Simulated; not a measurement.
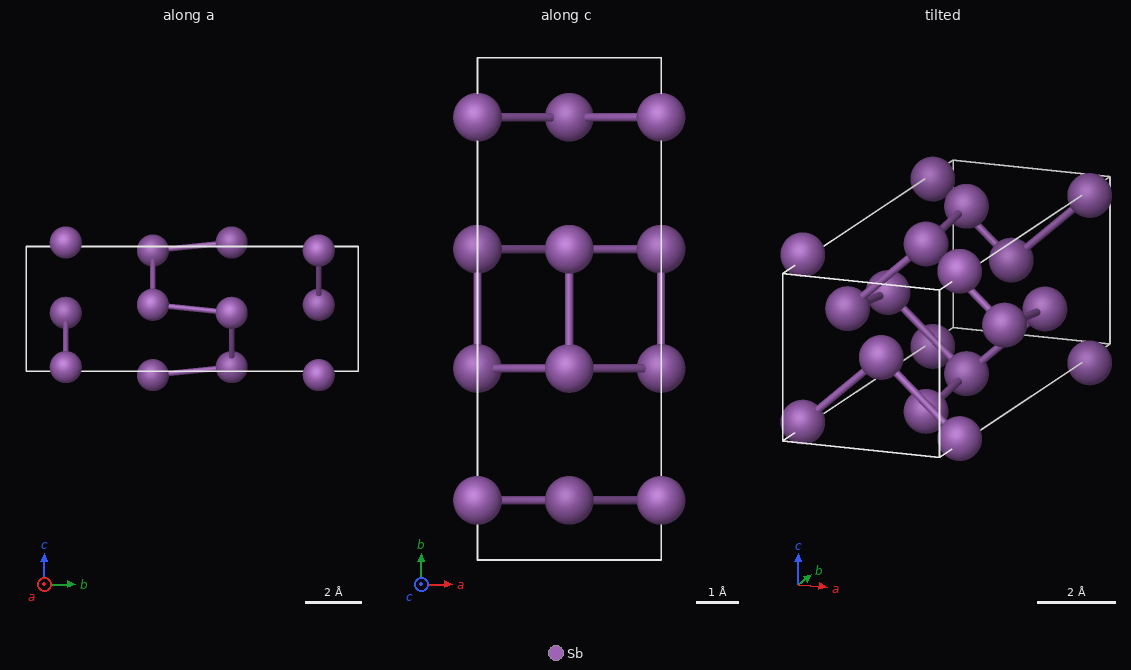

Drawn in the ball-and-stick manner and seen along the a axis, along the c axis and slightly off an axis. The frame is the conventional unit cell; atoms at its boundary are shown with their periodic copies.

The cell is given by a = 4.38 Å, b = 11.98 Å, c = 4.50 Å, α = 90.00°, β = 90.00°, γ = 90.00°.

How many atoms make up the cell?

Answer. 8 (antimony), counting shared atoms by their share.

What is the Hermann-Mauguin symbol of the space group?

Answer. Cmce (No. 64), with Sb on 8f.

In how many dimensions do the bonds extend?

Answer. The bonds build Sb layers parallel to (010).

It goes back to a structure as deposited in the Crystallography Open Database, with elements exchanged, so it need not be a known form of the compound. The geometry comes from a coarse first relaxation with the program, DFT PBE+D3(BJ), scalar-relativistic, plane waves, PAW.

Timing: the PBE+D3(BJ) cell relaxation behind this (4 atoms in its input) took 32 s (wall time) on one thread of Intel Xeon 6975P-C (Granite Rapids), with a peak memory of 0.52 GiB. The host was shared, so the time is rough. The program was a development build.
